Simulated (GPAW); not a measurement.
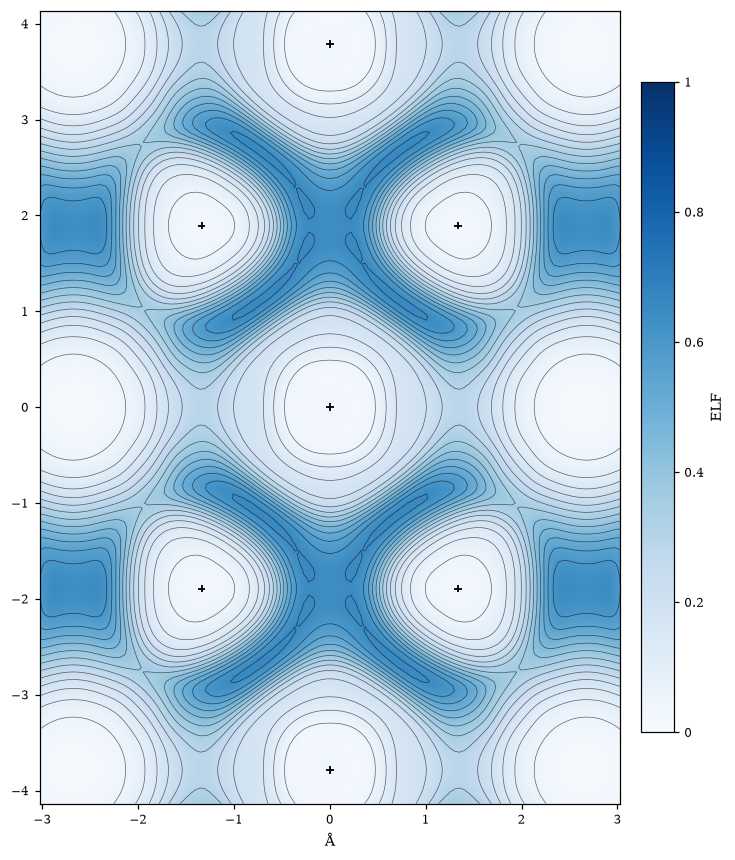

The electron localisation function on a plane through atoms (crosses mark nuclei in the plane).

Computed with GPAW 26.7.0, Kohn-Sham DFT of a periodic cell, PBEsol, PAW data sets made by gpaw-setup for the functional.

Candidates:
A. BeTe, a = 5.54 Å, b = 5.54 Å, c = 5.54 Å, α = 90.00°, β = 90.00°, γ = 90.00°. Space group F-43m; computed pressure about 2 GPa in this cell.
B. BiTeBr, a = 4.31 Å, b = 4.31 Å, c = 6.81 Å, α = 90.00°, β = 90.00°, γ = 120.00°. Space group P3m1; a structure from a database of computed crystals, not necessarily the ambient phase.
C. CoSi2, a = 5.36 Å, b = 5.36 Å, c = 5.36 Å, α = 90.00°, β = 90.00°, γ = 90.00°. Space group Fm-3m; computed pressure about −3 GPa in this cell; spin-polarised.

Q: Which candidate gave the map?

A: Candidate C: CoSi2 on the (110) plane of the conventional cell, which holds Co and Si. Co–Si (2.32 Å): the ELF peaks at about 0.65 between the atoms.

Timing: 3 timed runs behind this (PBEsol single point; inputs of 2 to 3 atoms) took 16 to 58 s of wall time each, on one thread of various Arm Neoverse and Intel Xeon processors. The hosts were shared, so the times are rough.
